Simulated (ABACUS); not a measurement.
**Run report: Al, band-structure run**

The run: band-structure run of Al (Fm-3m, 1 atom in the cell). Method and program: Kohn-Sham DFT of a periodic cell, rPW86PBE, GBRV ultrasoft 1.5 PBE, no spin polarisation (ABACUS 3.10.1).

The structure derives from an entry of the Crystallography Open Database. It belongs to a series of runs on one base structure; here: bands on the converged density.

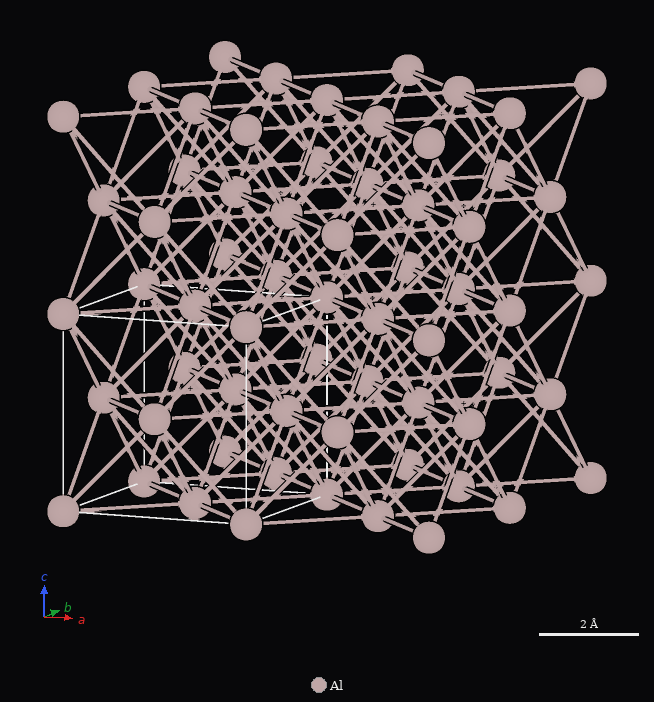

**Figure 1.** The structure as given in the input (ball-and-stick view of the cell 4 times as large as that of the calculation, set on its symmetry axes, repeated 2 × 2 × 2, seen slightly off an axis).

Results in brief

- outcome: converged
- space group (tolerance 0.01 Å): Fm-3m (225)
- electrons treated: 3
- Fermi energy of the self-consistent step: 7.825 eV
- hardware: 4 threads of Intel Xeon @ 3.00GHz (Skylake/Cascade Lake), 12 GiB of memory available, shared host
- wall time: 1.6 s (CPU time 6.3 s)
- peak memory: 0.36 GiB

The input
```
INPUT_PARAMETERS
suffix              Al
calculation         nscf
basis_type          pw
pseudo_dir          ./
symmetry            -1
dft_functional      GGA_X_RPW86+GGA_C_PBE
ecutwfc             40.0
pseudo_rcut         10
nspin               1
nbands              12
ks_solver           dav
smearing_method     fd
smearing_sigma      0.00367493
scf_thr             1e-08
scf_nmax            100
mixing_type         broyden
mixing_beta         0.7
ecutrho             320.0
init_chg            file
pw_diag_thr         1e-07
out_band            1
kpar                4
```

File STRU
```
ATOMIC_SPECIES
Al 26.9815 al_pbe_v1.uspp.F.UPF

LATTICE_CONSTANT
5.4112434042

LATTICE_VECTORS
0.0000000000 0.7071067812 0.7071067812
0.7071067812 0.0000000000 0.7071067812
0.7071067812 0.7071067812 0.0000000000

ATOMIC_POSITIONS
Cartesian

Al
0.0
1
0.0000000000 0.0000000000 0.0000000000 1 1 1
```

File KPT
```
K_POINTS
12
Line
0.00000000 0.00000000 0.00000000 10 // G
0.50000000 0.00000000 0.50000000 10 // X
0.50000000 0.25000000 0.75000000 10 // W
0.37500000 0.37500000 0.75000000 10 // K
0.00000000 0.00000000 0.00000000 10 // G
0.50000000 0.50000000 0.50000000 10 // L
0.62500000 0.25000000 0.62500000 10 // U
0.50000000 0.25000000 0.75000000 10 // W
0.50000000 0.50000000 0.50000000 10 // L
0.37500000 0.37500000 0.75000000 1 // K
0.62500000 0.25000000 0.62500000 10 // U
0.50000000 0.00000000 0.50000000 1 // X
```

Run as:
```bash
OMP_NUM_THREADS=1 mpirun -np 4 abacus > log
```

The program's output
```
ABACUS v3.10.1

               Atomic-orbital Based Ab-initio Computation at UStc

 ------------------------------------------------------------------------------------

 READING GENERAL INFORMATION
                           global_out_dir = OUT.Al/
                           global_in_card = INPUT
                               pseudo_dir = ./
                              orbital_dir =
                                    DSIZE = 4
                                    GSIZE = 1

 READING UNITCELL INFORMATION
                                    ntype = 1
                  lattice constant (Bohr) = 5.41124
              lattice constant (Angstrom) = 2.86351

 READING ATOM TYPE 1
                               atom label = Al
                      L=0, number of zeta = 1
                      L=1, number of zeta = 1
                      L=2, number of zeta = 1
             number of atom for this type = 1

                        TOTAL ATOM NUMBER = 1
CARTESIAN COORDINATES ( UNIT =       5.411243404200 Bohr ).
    atom                   x                   y                   z     mag                  vx                  vy                  vz
tauc_Al1            0.0000000000        0.0000000000        0.0000000000  0.0000        0.0000000000        0.0000000000        0.0000000000

                          Volume (Bohr^3) = 112.041
                             Volume (A^3) = 16.6027

 Lattice vectors: (Cartesian coordinate: in unit of a_0)
                   +0           +0.707107           +0.707107
            +0.707107                  +0           +0.707107
            +0.707107           +0.707107                  +0
 Reciprocal vectors: (Cartesian coordinate: in unit of 2 pi/a_0)
            -0.707107           +0.707107           +0.707107
            +0.707107           -0.707107           +0.707107
            +0.707107           +0.707107           -0.707107
 The esolver type has been set to : ksdft_pw

                PAO radial cut off (Bohr) = 10

 Read in pseudopotential file is al_pbe_v1.uspp.F.UPF
                     pseudopotential type = US
          exchange-correlation functional = PBE
                 nonlocal core correction = 1
                        valence electrons = 3
                                     lmax = 2
                           number of zeta = 2
                     number of projectors = 3
                           L of projector = 0
                           L of projector = 1
                           L of projector = 2
 XC functional updated to : GGA_X_RPW86+GGA_C_PBE
          exchange-correlation functional = GGA_X_RPW86+GGA_C_PBE
     initial pseudo atomic orbital number = 4

 SETUP THE ELECTRONS NUMBER
            electron number of element Al = 3
      total electron number of element Al = 3
            AUTOSET number of electrons:  = 3
                           occupied bands = 2
                                   NBANDS = 12
                                   NLOCAL = 9

 SETUP THE PLANE WAVE BASIS
 energy cutoff for charge/potential (unit:Ry) = 160
            fft grid for charge/potential = [ 24, 24, 24 ]
                        fft grid division = [ 1, 1, 1 ]
        big fft grid for charge/potential = [ 32, 32, 32 ]
                                     nbxx = 32768
                                     nrxx = 13824

 SETUP PLANE WAVES FOR CHARGE/POTENTIAL
                    number of plane waves = 3839
                         number of sticks = 313

 PARALLEL PW FOR CHARGE/POTENTIAL
     PROC   COLUMNS(POT)             PW
        1            313           3839
 --------------- sum -------------------
        1            313           3839
                            number of |g| = 82
                                  max |g| = 118
                                  min |g| = 0

 energy cutoff for dense charge/potential (unit:Ry) = 320
      fft grid for dense charge/potential = [ 32, 32, 32 ]
                                     nrxx = 32768

 SETUP PLANE WAVES FOR dense CHARGE/POTENTIAL
                    number of plane waves = 10849
                         number of sticks = 649

 PARALLEL PW FOR dense CHARGE/POTENTIAL
     PROC   COLUMNS(POT)             PW
        1            649          10849
 --------------- sum -------------------
        1            649          10849
                            number of |g| = 160
                                  max |g| = 236
                                  min |g| = 0

----------- Double Check Mixing Parameters Begin ------------
mixing_type: broyden
mixing_beta: 0.7
mixing_gg0: 1
mixing_gg0_min: 0.1
mixing_ndim: 8
----------- Double Check Mixing Parameters End ------------

 SETUP K-POINTS
                                    nspin = 1
                                   nkstot = 102
K-POINTS DIRECT COORDINATES
 KPOINTS    DIRECT_X    DIRECT_Y    DIRECT_Z  WEIGHT
       1  0.00000000  0.00000000  0.00000000  1.0000
       2  0.05000000  0.00000000  0.05000000  1.0000
       3  0.10000000  0.00000000  0.10000000  1.0000
       4  0.15000000  0.00000000  0.15000000  1.0000
       5  0.20000000  0.00000000  0.20000000  1.0000
       6  0.25000000  0.00000000  0.25000000  1.0000
       7  0.30000000  0.00000000  0.30000000  1.0000
       8  0.35000000  0.00000000  0.35000000  1.0000
       9  0.40000000  0.00000000  0.40000000  1.0000
      10  0.45000000  0.00000000  0.45000000  1.0000
      11  0.50000000  0.00000000  0.50000000  1.0000
      12  0.50000000  0.02500000  0.52500000  1.0000
      13  0.50000000  0.05000000  0.55000000  1.0000
      14  0.50000000  0.07500000  0.57500000  1.0000
      15  0.50000000  0.10000000  0.60000000  1.0000
      16  0.50000000  0.12500000  0.62500000  1.0000
      17  0.50000000  0.15000000  0.65000000  1.0000
      18  0.50000000  0.17500000  0.67500000  1.0000
      19  0.50000000  0.20000000  0.70000000  1.0000
      20  0.50000000  0.22500000  0.72500000  1.0000
      21  0.50000000  0.25000000  0.75000000  1.0000
      22  0.48750000  0.26250000  0.75000000  1.0000
      23  0.47500000  0.27500000  0.75000000  1.0000
      24  0.46250000  0.28750000  0.75000000  1.0000
      25  0.45000000  0.30000000  0.75000000  1.0000
      26  0.43750000  0.31250000  0.75000000  1.0000
      27  0.42500000  0.32500000  0.75000000  1.0000
      28  0.41250000  0.33750000  0.75000000  1.0000
      29  0.40000000  0.35000000  0.75000000  1.0000
      30  0.38750000  0.36250000  0.75000000  1.0000
[... 72 further k points ...]

           k-point number in this process = 26
       minimum distributed K point number = 25

[... K-POINTS CARTESIAN COORDINATES: 26 rows ...]

[... K-POINTS DIRECT COORDINATES: 26 rows ...]

 SETUP PLANE WAVES FOR WAVE FUNCTIONS
     energy cutoff for wavefunc (unit:Ry) = 40
              fft grid for wave functions = [ 24, 24, 24 ]
                    number of plane waves = 725
                         number of sticks = 109

 PARALLEL PW FOR WAVE FUNCTIONS
     PROC   COLUMNS(POT)             PW
        1            109            725
 --------------- sum -------------------
        1            109            725

 SETUP NONLOCAL PSEUDOPOTENTIALS IN PLANE WAVE BASIS
 Al non-local projectors:
 projector 1 L=0
 projector 2 L=1
 projector 3 L=2
      TOTAL NUMBER OF NONLOCAL PROJECTORS = 9

 Init Non-Local PseudoPotential table :
 Init Non-Local-Pseudopotential done.

                                     npwx = 531

 Make real space PAO into reciprocal space.
       max mesh points in Pseudopotential = 713
     dq(describe PAO in reciprocal space) = 0.01
                                    max q = 763

 number of pseudo atomic orbitals for Al is 2
WARNING: norm of atomic wavefunction # 1 of atomic type Al is 0.99999, renormalized
WARNING: norm of atomic wavefunction # 2 of atomic type Al is 0.998788, renormalized

 -------------------------------------------
 NONSELF-CONSISTENT
 -------------------------------------------
                                 init_chg = file
 try to read charge from file
 Read in the charge density: OUT.Al//Al-CHARGE-DENSITY.restart

 PW ALGORITHM --------------- ION=   1  ELEC=   1--------------------------------
 k(1/102) Iter steps (avg)=11 threshold=1e-07
 k(2/102) Iter steps (avg)=12 threshold=1e-07
 k(3/102) Iter steps (avg)=12 threshold=1e-07
 k(4/102) Iter steps (avg)=13 threshold=1e-07
 k(5/102) Iter steps (avg)=13 threshold=1e-07
 k(6/102) Iter steps (avg)=14 threshold=1e-07
 k(7/102) Iter steps (avg)=15 threshold=1e-07
 k(8/102) Iter steps (avg)=17 threshold=1e-07
 k(9/102) Iter steps (avg)=16 threshold=1e-07
 k(10/102) Iter steps (avg)=26 threshold=1e-07
 k(11/102) Iter steps (avg)=28 threshold=1e-07
 k(12/102) Iter steps (avg)=23 threshold=1e-07
 k(13/102) Iter steps (avg)=16 threshold=1e-07
 k(14/102) Iter steps (avg)=16 threshold=1e-07
 k(15/102) Iter steps (avg)=16 threshold=1e-07
 k(16/102) Iter steps (avg)=15 threshold=1e-07
 k(17/102) Iter steps (avg)=17 threshold=1e-07
 k(18/102) Iter steps (avg)=17 threshold=1e-07
 k(19/102) Iter steps (avg)=19 threshold=1e-07
 k(20/102) Iter steps (avg)=18 threshold=1e-07
 k(21/102) Iter steps (avg)=17 threshold=1e-07
 k(22/102) Iter steps (avg)=18 threshold=1e-07
 k(23/102) Iter steps (avg)=18 threshold=1e-07
 k(24/102) Iter steps (avg)=19 threshold=1e-07
 k(25/102) Iter steps (avg)=21 threshold=1e-07
 k(26/102) Iter steps (avg)=16 threshold=1e-07
[... levels at 26 k points of this process ...]

 Density error is 0.00000000000
                          Error Threshold = 1.00000000000e-07
----------------------------------------------------------
     Energy           Rydberg                 eV
----------------------------------------------------------
 E_KohnSham     -6.6072905710        -89.8968001079
 E_KS(sigma->0) -6.6069180984        -89.8917323581
 E_Harris       -6.6072905710        -89.8968001079
 E_band         0.9090262139         12.3679361403
 E_one_elec     3.1212499111         42.4667836730
 E_Hartree      0.0082986636         0.1129091101
 E_xc           -4.3440093522        -59.1032793554
 E_Ewald        -5.3920848483        -73.3630780361
 E_entropy(-TS) -0.0007449452        -0.0101354996
 E_descf        0.0000000000         0.0000000000
 E_exx          0.0000000000         0.0000000000
 E_Fermi        0.4934607466         6.7138778936
----------------------------------------------------------

 charge density convergence is achieved
 final etot is -89.896800108 eV
 EFERMI = 6.7138778936 eV

 STATE ENERGY(eV) AND OCCUPATIONS    NSPIN == 1
 1/26 kpoint (Cartesian) = 0.0000 0.0000 0.0000 (531 pws)
       1       -3.27150      0.0196078
       2        20.4609        0.00000
       3        20.4609        0.00000
       4        20.4609        0.00000
       5        21.6383        0.00000
       6        21.6383        0.00000
       7        21.6383        0.00000
       8        24.2617        0.00000
       9        27.1708        0.00000
      10        27.1708        0.00000
      11        29.5377        0.00000
      12        32.1698        0.00000

 2/26 kpoint (Cartesian) = 0.0000 0.070711 0.0000 (503 pws)
       1       -3.18123      0.0196078
       2        19.5056        0.00000
       3        19.5056        0.00000
       4        19.8250        0.00000
       5        21.4188        0.00000
       6        22.7194        0.00000
       7        22.7194        0.00000
       8        25.0788        0.00000
       9        26.0195        0.00000
      10        27.2540        0.00000
      11        29.6066        0.00000
      12        32.2781        0.00000

 3/26 kpoint (Cartesian) = 0.0000 0.14142 0.0000 (495 pws)
       1       -2.91070      0.0196078
       2        18.2657        0.00000
       3        18.2657        0.00000
       4        18.6288        0.00000
       5        20.8510        0.00000
       6        23.6690        0.00000
       7        24.3265        0.00000
       8        24.3265        0.00000
       9        26.8185        0.00000
      10        27.5027        0.00000
      11        30.2833        0.00000
      12        32.6119        0.00000

 4/26 kpoint (Cartesian) = 0.0000 0.21213 0.0000 (488 pws)
       1       -2.46080      0.0196078
       2        17.1360        0.00000
       3        17.1360        0.00000
       4        17.4134        0.00000
       5        20.0971        0.00000
       6        21.1074        0.00000
       7        26.0328        0.00000
       8        26.0328        0.00000
       9        27.9145        0.00000
      10        28.9391        0.00000
      11        31.3625        0.00000
      12        33.2009        0.00000

 5/26 kpoint (Cartesian) = 0.0000 0.28284 0.0000 (480 pws)
       1       -1.83301      0.0196078
       2        16.1465    2.29904e-84
       3        16.1465    2.29904e-84
       4        16.3111    8.54213e-86
       5        18.5041        0.00000
       6        19.3616        0.00000
       7        27.7484        0.00000
       8        27.7484        0.00000
       9        28.4842        0.00000
      10        31.3077        0.00000
      11        32.6650        0.00000
      12        34.0987        0.00000

 6/26 kpoint (Cartesian) = 0.0000 0.35355 0.0000 (480 pws)
       1       -1.02957      0.0196078
       2        15.3051    4.67766e-77
       3        15.3051    4.67766e-77
       4        15.3599    1.56282e-77
       5        16.0517    1.53181e-83
       6        18.6026        0.00000
       7        29.2025        0.00000
       8        29.3839        0.00000
       9        29.3839        0.00000
      10        33.8852        0.00000
      11        34.1053        0.00000
      12        35.3726        0.00000

[... levels at 20 further k points ...]

 --------------------------------------------
 !FINAL_ETOT_IS -89.89680010788658 eV
 --------------------------------------------

 Output bands in file: OUT.Al/BANDS_1.dat
```

Standard output
```
ABACUS v3.10.1

               Atomic-orbital Based Ab-initio Computation at UStc

 dft_functional readin is: GGA_X_RPW86+GGA_C_PBE
 dft_functional in pseudopot file is: PBE
 Please make sure this is what you need
 UNIFORM GRID DIM        : 24 * 24 * 24
 UNIFORM GRID DIM(BIG)   : 32 * 32 * 32
 UNIFORM GRID DIM(DENSE) : 32 * 32 * 32
func,idGGA_X_RPW86 144
func,idGGA_C_PBE 130
 ---------------------------------------------------------
 ---------------------------------------------------------
 SPIN    KPOINTS         PROCESSORS  THREADS
 1       102             4           4
 ---------------------------------------------------------
 Use plane wave basis
 ---------------------------------------------------------
 ELEMENT NATOM       XC
 Al      1
 ---------------------------------------------------------
 Initial plane wave basis and FFT box
 ---------------------------------------------------------
 -------------------------------------------
 NONSELF-CONSISTENT :
 -------------------------------------------
 START CHARGE      : file
 ITER       ETOT/eV          EDIFF/eV         DRHO     TIME/s
 DA1     -8.98968001e+01   0.00000000e+00   0.0000e+00   1.08
```
